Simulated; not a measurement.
Run report: TlBiTe2, band-structure calculation (part 1 of 2)

TlBiTe2 (R-3m, 4 atoms in the cell), computed with DFT, HSE06, plane waves, PAW, no spin polarisation (unnamed code).

The structure derives from an entry of the Crystallography Open Database. The geometry comes from this level: r2SCAN.

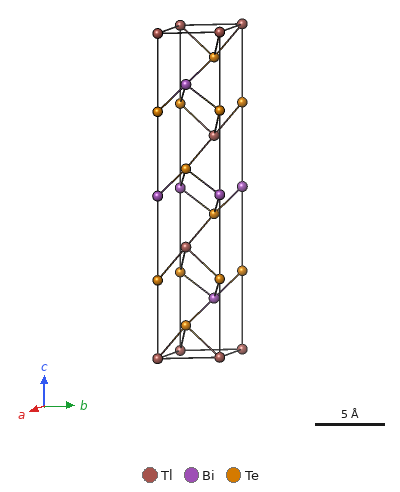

The structure as given in the input (ball-and-stick view of the cell 3 times as large as that of the calculation, set on its symmetry axes, seen slightly off an axis). Near neighbours in the crystal (not all of them lie inside the picture): Tl has 6 Te at 3.43 Å; Bi has 6 Te at 3.17 Å; Te has 3 Bi at 3.17 Å and 3 Tl at 3.43 Å.

### The input
```yaml
crystal:
  lattice:
    - [2.2773868004, 1.3148498823, 7.938856342]
    - [-2.2773868004, 1.3148498823, 7.938856342]
    - [0.0, -2.6296997645, 7.938856342]
  atoms:
    - { symbol: Tl, position: [0.0, 0.0, 0.0] }
    - { symbol: Bi, position: [0.5, 0.5, 0.5] }
    - { symbol: Te, position: [0.7591329972, 0.7591329972, 0.7591329972] }
    - { symbol: Te, position: [0.2408670028, 0.2408670028, 0.2408670028] }
kpoints:
  mp_grid: { grid: [4, 4, 4] }
  band_path:
    path:
      - [0.0, 0.0, 0.0]
      - [0.5, 0.5, 0.5]
      - [0.8150462182, 0.1849537818, 0.5]
      - [0.5, -0.1849537818, 0.1849537818]
      - [0.5, 0.0, 0.0]
      - [0.3424768909, -0.3424768909, 0.0]
      - [0.6575231091, 0.0, 0.3424768909]
      - [0.5, 0.0, 0.5]
    npoints: 1
hamiltonian:
  xc: hse06
scf:
  occupations: { method: fixed }
  n_extra_bands: 5
output:
  forces: true
  stress: true
  eigenvalues: true
  write_density: true
  write_potential: true
  elf: true
  volumetric_format: npy
```

Hardware: 2 threads of an Arm (aarch64) CPU, shared host.

Launched with:
```bash
dft run input.yaml --threads 2 --pin off --max-ram 2211MiB --backend cpu --events-out ev --progress --plain --runs-dir out
```

### Output
```
Warning: output.stress: scf.convergence.dr2_threshold = 1e-7 eV (the SCF's general default) is looser than the 4e-10 eV advised for a printed stress (1e-10 eV for each atom of the cell: 4). What an SCF threshold leaves in a stress goes as its square root, and in the free energy as the threshold itself, and one threshold admits the most on a small cell: of the crystals measured, under no hybrid functional and no lock of the moments, on runs that ended without the residual-converged pass, on stresses that held no estimate of that error, the worst erred by over 100 MPa in a component at 1e-7 eV an atom and by under 5 at 1e-10. Set scf.convergence.dr2_threshold to 4e-10 eV or tighter. The threshold is an SCF's pass mark: one that does not reach it within its budget of iterations ends unconverged, or closes short of it on a stop that the run arms, and scf.convergence.dr2_threshold's page says what that costs each kind of run
Warning: output.stress: scf.exx.energy_threshold = 1e-6 eV is looser than the 4e-8 eV advised for a stress under a hybrid functional (1e-8 eV for each atom of the cell: 4). Every SCF of the exchange loop can meet its threshold on dr2 while the loop round them stops early: no threshold on dr2 bounds what that leaves in the stress. Set scf.exx.energy_threshold to 4e-8 eV or tighter. The threshold is the loop's pass mark: a loop that does not reach it within its budget of cycles ends unconverged, and scf.exx.energy_threshold's page has the law
basis.fft_grid_basis auto: the FFT boxes are laid along the combinations [[1, -1, 0], [0, 1, 0], [0, -1, 1]] of the cell's own vectors, 4.555, 8.363 and 4.555 Å long. The dense box has 32×60×32 points. Along the cell's own vectors, as sized, it would have 60×60×60, 3.52 times as many. Of the 12 symmetry operations that the crystal satisfies within crystal.symmetry.tolerance (time reversal apart; of a slab, those that keep its plane) the dense box along the cell's own vectors carries 12, and the one as laid loses 8 of those. basis.fft_grid_basis: typed keeps the cell's own vectors: state it where this run's energies or levels are differenced outside the engine with another run's, or held beside a run that keeps those vectors. Those combinations have planes normal to reciprocal vector 3, as the cell's own vectors have. Each planar average written beside output.write_density, output.write_potential has a row for each plane of the box: 32. The volumetric files lie along those combinations, not along the cell's own vectors: a cube or XSF file states them, and fields.json those of NumPy files.
scf.n_extra_bands = 5 over 30 filled bands (N_el = 60.0): the run solves 35 bands
Engine: dft, aarch64-unknown-linux-gnu
Pseudopotentials: kind: paw
Pseudopotential: Tl, paw, valence charge 13, recommended cutoff 420 eV (normal), Tl.paw
Pseudopotential: Bi, paw, valence charge 15, recommended cutoff 420 eV (normal), Bi.paw
Pseudopotential: Te, paw, valence charge 16, recommended cutoff 420 eV (normal), Te.paw
Functional definition: HSE06
  parameter a = 0.25
  parameter omega = 0.11/bohr
  exchange = pbe_x - a*pbe_x_sr(omega) + a*exact_x_sr(omega)
  correlation = pbe_c
davidson cushion auto → on  (no smearing: the cushion is to keep the highest requested band from converging to the state above it; pin scf.eigensolver.cushion to override)
Crystal: 4 atoms, lattice volume = 142.634 Å³
Basis set: ecut = 420 eV, 2799 PW (Γ), FFT grids on a1−a2, a2, −a2+a3, exchange–correlation on 64×120×64 points (8 copies of the dense FFT grid, shifted against one another)
Bands: 35, of which v1, the nominal top of the filled ones, is band 30 counted from 1 (29 counted from 0)
Symmetry: 12 space group operations
Space group: R-3m (ITA 166), of the structure as read, at distance tolerance 5.2e-5 Å
k-points: 13 of 64
Non-local potential: Tl, projectors of the file, l = 0: 2, l = 1: 2, l = 2: 2, l = 3: 1
Non-local potential: Bi, projectors of the file, l = 0: 2, l = 1: 2, l = 2: 2, l = 3: 2
Non-local potential: Te, projectors of the file, l = 0: 2, l = 1: 2, l = 2: 2, l = 3: 2
PAW form: soft (Blöchl's): semilocal exchange-correlation on the pseudo side does not see the compensation charge
PAW frozen core: Tl, regenerated for the run's functional, and the local potential with it (the file was generated under x = pbe(κ = 0.804, μ = 0.2195149727645171), c = pbe(β = 0.06672455060314922))
PAW frozen core: Bi, regenerated for the run's functional, and the local potential with it (the file was generated under x = pbe(κ = 0.804, μ = 0.2195149727645171), c = pbe(β = 0.06672455060314922))
PAW frozen core: Te, regenerated for the run's functional, and the local potential with it (the file was generated under x = pbe(κ = 0.804, μ = 0.2195149727645171), c = pbe(β = 0.06672455060314922))
PAW one-centre angular grid: Tl, 590 points (default); XC on 64 Gauss nodes
PAW one-centre angular grid: Bi, 590 points (default); XC on 64 Gauss nodes
PAW one-centre angular grid: Te, 590 points (default); XC on 64 Gauss nodes
Initial density: superposition of atomic densities (neutral atoms: chi_scale 0, normalization atom), corrected by the library's trained network
Initial wavefunctions: pseudopotential atomic-orbital guess
Functional: x = pbe(κ = 0.804, μ = 0.2195149727645171), c = pbe(β = 0.06672455060314922), warm-up for x = pbe(κ = 0.804, μ = 0.2195149727645171) + 0.25 (exact − pbe) at short range (hse, ω = 0.20786987370883472 Å⁻¹), c = pbe(β = 0.06672455060314922); HSE06 as pw.x's `hse` composes it (authors' and Libxc's form: `xc: wpbeh`)
SCF iter   1: F=—  HF=-37801.875988 eV  |F-HF|=—  |Δ(HF+E_count)|=         —  Δρ=9.10e-4  dr2=2.66e-3  ethr=1.77e-3  ⟨swp⟩=8.1  Hψ=1855  notcnv=0
preconditioner: auto → none  [insulator: Δε(μ)=0.429 eV  Ē_g=9.727 eV  n_scr=28 (ndim 8)  ℏωp=17.0 eV  f_vac=0.032]
SCF iter   2: F=—  HF=-37801.878141 eV  |F-HF|=—  |Δ(HF+E_count)|=   2.15e-3  Δρ=4.71e-4  dr2=1.28e-3  ethr=4.43e-6  ⟨swp⟩=5.5  Hψ=1728  notcnv=0  defer=4
SCF iter   3: F=—  HF=-37801.877997 eV  |F-HF|=—  |Δ(HF+E_count)|=   1.44e-4  Δρ=2.53e-4  dr2=2.72e-4  ethr=2.13e-6  ⟨swp⟩=3.8  Hψ=1147  notcnv=0  defer=1
iter 4 solved again at ethr=3.38e-8 eV; its pass at ethr=4.53e-7 eV (dr2=2.03e-5 eV) is discarded
SCF iter   4: F=—  HF=-37801.878028 eV  |F-HF|=—  |Δ(HF+E_count)|=   3.12e-5  Δρ=1.46e-4  dr2=2.07e-5  ethr=3.38e-8  ⟨swp⟩=3.0  Hψ=2120  notcnv=0
SCF iter   5: F=-37801.878081 eV  HF=-37801.878076 eV  |F-HF|=4.48e-6  |Δ(HF+E_count)|=   4.83e-5  Δρ=4.15e-5  dr2=1.49e-6  ethr=3.38e-8  ⟨swp⟩=3.3  Hψ=1203  notcnv=0
SCF 1 stopped early in 5 iterations: F = -37801.878081 eV  dr2 = 1.49e-6
  greatest PAW one-centre occupation: 0.998 electrons in one spin orbital (limit 2), on the Te atom at site 3 (counted from 0), in its partial waves of l = 2
Initial density: handed on by an earlier stage of this run
Initial wavefunctions: those handed on with the density
Functional: x = pbe(κ = 0.804, μ = 0.2195149727645171) + 0.25 (exact − pbe) at short range (hse, ω = 0.20786987370883472 Å⁻¹), c = pbe(β = 0.06672455060314922); HSE06 as pw.x's `hse` composes it (authors' and Libxc's form: `xc: wpbeh`)
Exchange kernel: α = 0.2500, screened, ω = 0.2079 Å⁻¹, Wigner–Seitz truncation, v(0) = 1043.1150 eV·Å³, q-mesh 4×4×4, nearest image of the exchange supercell L = 18.22 Å, pair-density grid 27×54×27, without the augmentation charges, whose exchange is taken in its separable form by FFT convolution over the k-point mesh (the finest that the files' search goes to), smooth part of the exact exchange by density-matrix convolution
Frozen-core exchange: fock
SCF iter   1: F=—  HF=-37817.957853 eV  |F-HF|=—  |Δ(HF+E_count)|=         —  Δρ=4.42e-3  dr2=3.17e-2  ethr=2.49e-8  ⟨swp⟩=10.8  Hψ=3041  notcnv=0
preconditioner: auto → none  [insulator: Δε(μ)=0.763 eV  Ē_g=11.114 eV  n_scr=28 (ndim 8)  ℏωp=17.0 eV  f_vac=0.032]
SCF iter   2: F=—  HF=-37817.950820 eV  |F-HF|=—  |Δ(HF+E_count)|=   7.03e-3  Δρ=1.64e-3  dr2=1.27e-2  ethr=2.49e-8  ⟨swp⟩=7.3  Hψ=2512  notcnv=0
SCF iter   3: F=—  HF=-37817.949708 eV  |F-HF|=—  |Δ(HF+E_count)|=   1.11e-3  Δρ=1.05e-3  dr2=6.57e-3  ethr=2.49e-8  ⟨swp⟩=7.4  Hψ=2331  notcnv=0
SCF iter   4: F=—  HF=-37817.959761 eV  |F-HF|=—  |Δ(HF+E_count)|=   1.01e-2  Δρ=9.81e-4  dr2=1.89e-3  ethr=2.49e-8  ⟨swp⟩=7.2  Hψ=2199  notcnv=0  defer=4
SCF iter   5: F=—  HF=-37817.959338 eV  |F-HF|=—  |Δ(HF+E_count)|=   4.22e-4  Δρ=2.91e-4  dr2=1.39e-4  ethr=2.49e-8  ⟨swp⟩=5.0  Hψ=1897  notcnv=0
SCF iter   6: F=—  HF=-37817.959638 eV  |F-HF|=—  |Δ(HF+E_count)|=   2.99e-4  Δρ=1.16e-4  dr2=7.94e-5  ethr=2.49e-8  ⟨swp⟩=5.0  Hψ=1676  notcnv=0
SCF iter   7: F=-37817.959620 eV  HF=-37817.959620 eV  |F-HF|=2.19e-7  |Δ(HF+E_count)|=   1.77e-5  Δρ=1.81e-5  dr2=1.17e-6  ethr=2.49e-8  ⟨swp⟩=4.1  Hψ=1234  notcnv=0
SCF 2 stopped early in 7 iterations: F = -37817.959620 eV  dr2 = 1.17e-6
  Residual-converged pass: ⟨swp⟩=4.6  Hψ=1646  notcnv=0  max |occ|·‖R‖ = 6.4e-6 eV (tolerance 6.7e-6 eV)  dr2=1.18e-6  dr2_onsite=5.42e-8  max |Δocc| = 0.0e0
hybrid outer 1: dexx = +1.233e-2 eV, tail = 1.11e-4 eV
Exchange kernel: α = 0.2500, screened, ω = 0.2079 Å⁻¹, Wigner–Seitz truncation, v(0) = 1043.1150 eV·Å³, q-mesh 4×4×4, nearest image of the exchange supercell L = 18.22 Å, pair-density grid 27×54×27, without the augmentation charges, whose exchange is taken in its separable form by FFT convolution over the k-point mesh (the finest that the files' search goes to), smooth part of the exact exchange by density-matrix convolution
Frozen-core exchange: fock
SCF iter   1: F=—  HF=-37817.959370 eV  |F-HF|=—  |Δ(HF+E_count)|=         —  Δρ=3.65e-5  dr2=2.67e-6  ethr=9.26e-7  ⟨swp⟩=2.4  Hψ=1006  notcnv=0
preconditioner: auto → none  [insulator: Δε(μ)=0.758 eV  Ē_g=11.075 eV  n_scr=28 (ndim 8)  ℏωp=17.0 eV  f_vac=0.032]
SCF iter   2: F=—  HF=-37817.959370 eV  |F-HF|=—  |Δ(HF+E_count)|=   8.41e-8  Δρ=1.32e-5  dr2=2.13e-7  ethr=4.27e-9  ⟨swp⟩=4.3  Hψ=1573  notcnv=0
SCF iter   3: F=—  HF=-37817.959370 eV  |F-HF|=—  |Δ(HF+E_count)|=   5.61e-7  Δρ=5.69e-6  dr2=4.65e-8  ethr=2.11e-10  ⟨swp⟩=4.9  Hψ=1432  notcnv=0  defer=2
SCF iter   4: F=—  HF=-37817.959370 eV  |F-HF|=—  |Δ(HF+E_count)|=   9.57e-9  Δρ=1.38e-6  dr2=1.86e-9  ethr=6.77e-11  ⟨swp⟩=3.0  Hψ=1107  notcnv=0
SCF iter   5: F=-37817.959370 eV  HF=-37817.959370 eV  |F-HF|=2.69e-10  |Δ(HF+E_count)|=   5.94e-9  Δρ=5.22e-7  dr2=5.32e-10  ethr=1.79e-12  ⟨swp⟩=5.9  Hψ=1729  notcnv=0  defer=3
SCF 3 converged in 5 iterations: F = -37817.959370 eV  dr2 = 5.32e-10
  Residual-converged pass: ⟨swp⟩=3.0  Hψ=990  notcnv=0  max |occ|·‖R‖ = 6.2e-7 eV (tolerance 6.3e-7 eV)  dr2=5.34e-10  dr2_onsite=2.06e-11  max |Δocc| = 0.0e0
```

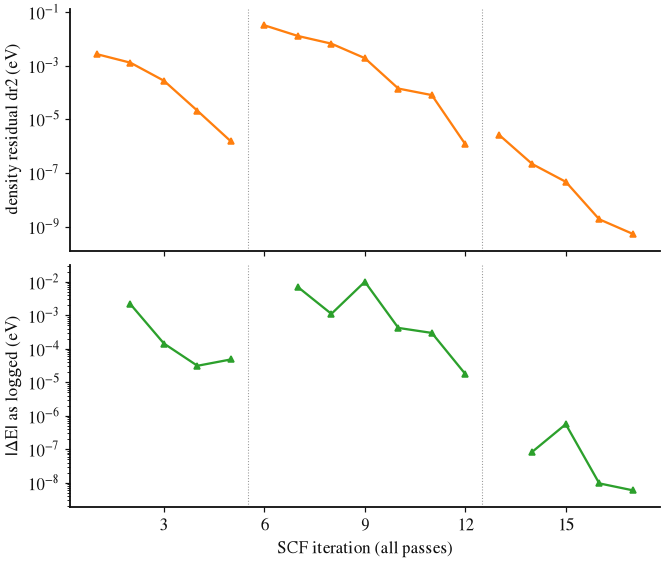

Convergence of the self-consistent field: density residual dr2 and size of the energy change against the SCF iteration. The run starts with a semilocal functional; after that each stretch between dotted lines is one SCF of the hybrid functional between two exact rebuilds of the exchange operator by the outer loop. Early passes are stopped at a loose threshold. The passes take 5, 7 and 5 iterations.

```
hybrid outer 2: dexx = +6.493e-7 eV, tail = 1.15e-8 eV, Δε = 2.09e-3 eV (about 4.52e-5 eV left of the loop's levels), ΔF = 1.99e-3 eV/Å (tail 4.19e-4)
NSCF: frozen V_eff on 8 k-points
hybrid SCF converged: 2 outer / 12 inner (+5 warm-up), last move |dexx| = 6.49e-7 eV, tail = 1.15e-8 eV
Stability not checked: this state was not tested for a lower state beside it, because the functional holds exact exchange (a hybrid, or Hartree-Fock), whose exchange loop this test does not read (fock_operator; see scf.lower_state_search)
Free energy (F): -37817.959370 eV
Frozen-core exchange: fock
Harris-Foulkes:  -37817.959370 eV  (|F-HF|=2.69e-10)
Internal energy: -37817.959370 eV  (E = F + TS)
E sigma→0 (E₀):  -37817.959370 eV
Fermi energy:    7.749242 eV
--- Per-component energies (eV) ---
  E_band       = -795.850585
  E_kinetic    = 992.584972
  E_local      = -5340.546706  (includes V_loc(G=0)·N_el)
  E_nonlocal   = 256.869151
  E_hartree    = 2612.195169
  E_xc         = -505.663112
  E_vxc        = -396.067030  (∫ρ·V_xc dr)
  E_exx        = -152.860134  (= α·E_x^exact, valence–valence)
  E_paw        = -30141.099213  (= ΣΔE_a)
  E_vpaw       = -1227.360636  (= ΣTr[D̂ρ^β])
  E_aug_tail   = -0.000783  (compensation charges beyond the density's cutoff)
  E_ewald      = -5539.732676
  E_core_change = 0.293962  (= ΣΔE_core)
  E_smearing   = -0.000000  (= −TS)
  E_closure    = -0.000000  (closes the sum)
  Σ components = -37817.959370   (vs F -37817.959370, Δ=0.00e0)
--- Forces (eV/Å), atoms counted from 1 ---
  atom   1  Tl     0.00000000     0.00000000     0.00000000
  atom   2  Bi     0.00000000     0.00000000     0.00000000
  atom   3  Te     0.00000000     0.00000000     0.12396629
  atom   4  Te     0.00000000    -0.00000000    -0.12396629
  max |Σ_I F_I| component: 3.29e-31 eV/Å
```

Timing: the HSE06 single point behind this (4 atoms in its input) needed 7.2 min of wall time on 2 threads (processor not recorded). The unnamed code was a development build.
